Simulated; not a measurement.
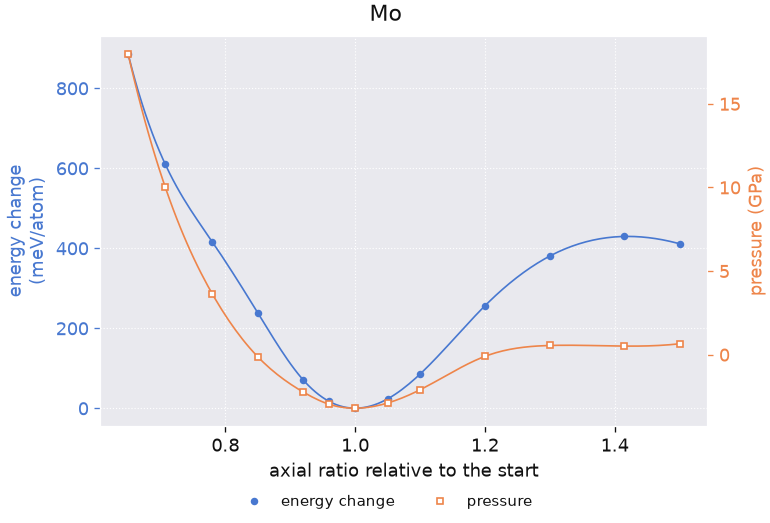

The plot gives the computed energy change and pressure against relative axial ratio for Mo, space group Im-3m (No. 229).

Starting cell:
```yaml
crystal:
  lattice:
    - [-1.57100, 1.57100, 1.57100]
    - [1.57100, -1.57100, 1.57100]
    - [1.57100, 1.57100, -1.57100]
  atoms:
    - { symbol: Mo, position: [0.00000, 0.00000, 0.00000] }
```

Calculation: deformation of a crystal at fixed volume, lengths along the axis scaled against those across it, fractional coordinates fixed, by plane-wave density functional theory with PAW datasets, free energies less that of the undisturbed cell, pressure positive in compression; scalar-relativistic. Level: PBEsol, no spin polarisation.

```csv
setting,value
wave cutoff,420 eV
k mesh,24×24×24
occupations,Gaussian
smearing width,0.15 eV
k shift,"(0, 0, 0) (mesh steps)"
start,as given
path,tetragonal
axis direction,"(0, 0, 1) (Cartesian unit vector)"
```

Give the values behind the plot as a table.

| axial ratio relative to the start | energy change (meV/atom) | pressure (GPa) |
| --- | --- | --- |
| 0.650 | 886 | 18.0 |
| 0.707 | 611 | 10.0 |
| 0.780 | 416 | 3.6 |
| 0.850 | 238 | −0.1 |
| 0.920 | 70 | −2.2 |
| 0.960 | 17 | −3.0 |
| 1.000 | 0 | −3.2 |
| 1.050 | 23 | −2.9 |
| 1.100 | 85 | −2.1 |
| 1.200 | 256 | −0.1 |
| 1.300 | 380 | 0.5 |
| 1.414 | 429 | 0.5 |
| 1.500 | 411 | 0.6 |

Keep in mind: reference crystal is not relaxed.

Run times: 13 of the runs behind this (PBEsol single point) took 4 to 16 s of wall time each (median 10 s), on one thread of Arm Neoverse V1. Launch command: `dft run input.yaml --threads 1 --pin off --max-ram 2560MiB --backend cpu --events-out ev --progress --plain --runs-dir out`. The hosts were shared, and the program was a development build.
